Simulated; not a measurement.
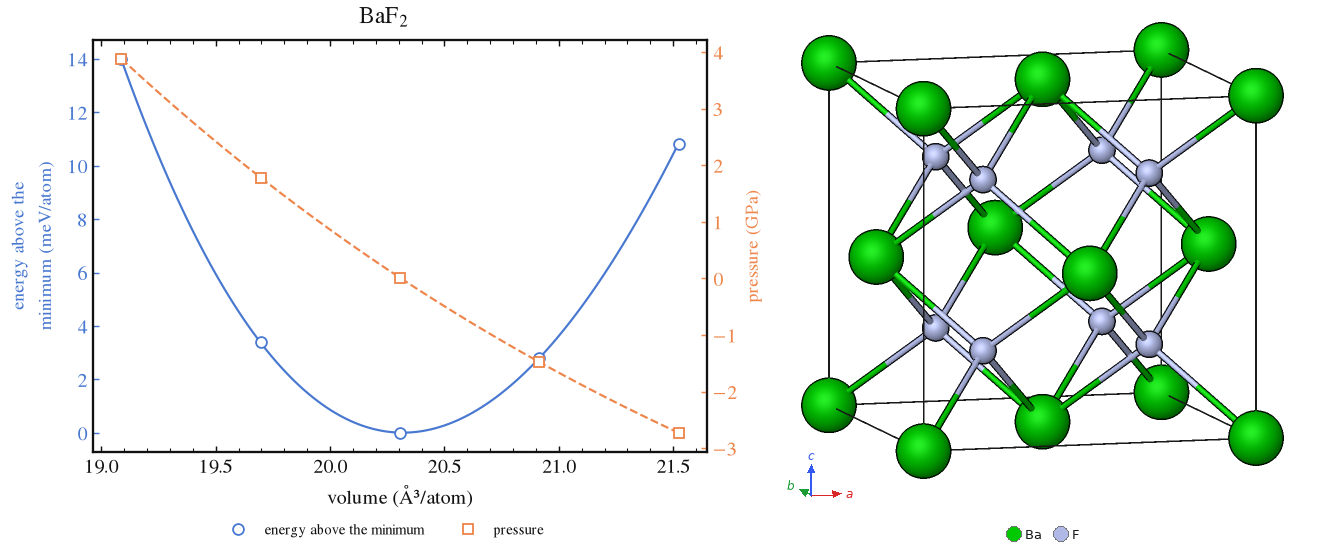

Caption: Energy above the minimum and pressure against volume for BaF₂, space group Fm-3m (No. 225). The conventional cell is drawn beside the plot.

A third-order Birch–Murnaghan fit gives V0 = 20.32 Å³/atom, B0 = 53.8 GPa and B′ = 4.3. The energy above the minimum is 14.0 meV/atom at volume 19.088 Å³/atom and 10.8 meV/atom at 21.524 Å³/atom; the lowest computed point is at volume 20.306 Å³/atom (0.0 meV/atom), and no other minimum shows. The pressure falls from 3.88 GPa at volume 19.088 Å³/atom to −2.73 GPa at 21.524 Å³/atom, and changes sign near 20.31 Å³/atom.

Method: third-order Birch-Murnaghan fit to density functional energies at scaled volumes of the given relaxed cell, shape and atoms relaxed at each volume (as far as symmetry leaves them free); energies count from the fitted minimum; plane waves with PAW datasets, Γ-centred k mesh. Level: PBE, no spin polarisation.

- wave cutoff: 420 eV
- k mesh: 6×6×6
- occupations: Gaussian
- smearing width: 0.02 eV

Structure:
```cif
data_structure
_symmetry_space_group_name_H-M 'P 1'
_symmetry_Int_Tables_number 1
_cell_length_a 4.4166
_cell_length_b 4.4166
_cell_length_c 4.4166
_cell_angle_alpha 60.000
_cell_angle_beta 60.000
_cell_angle_gamma 60.000
_cell_volume 60.92
loop_
_atom_site_label
_atom_site_type_symbol
_atom_site_fract_x
_atom_site_fract_y
_atom_site_fract_z
_atom_site_occupancy
Ba1 Ba 0.00000 0.00000 0.00000 1
F1 F 0.25000 0.25000 0.25000 1
F2 F 0.75000 0.75000 0.75000 1
```

Wall times with 3 atoms in the input, where recorded: PBE single point (4 runs), 2.6 to 3.2 s each on one thread of AMD EPYC (Zen 3); PBE cell relaxation, 14 s on one thread of Arm Neoverse N1. Launch command of the longest: `dft run input.yaml --threads 1 --pin off --max-ram 1228MiB --backend cpu --events-out ev --progress --plain --runs-dir out`. This isn't a like-for-like benchmark. The hosts were shared, and the program was a development build.
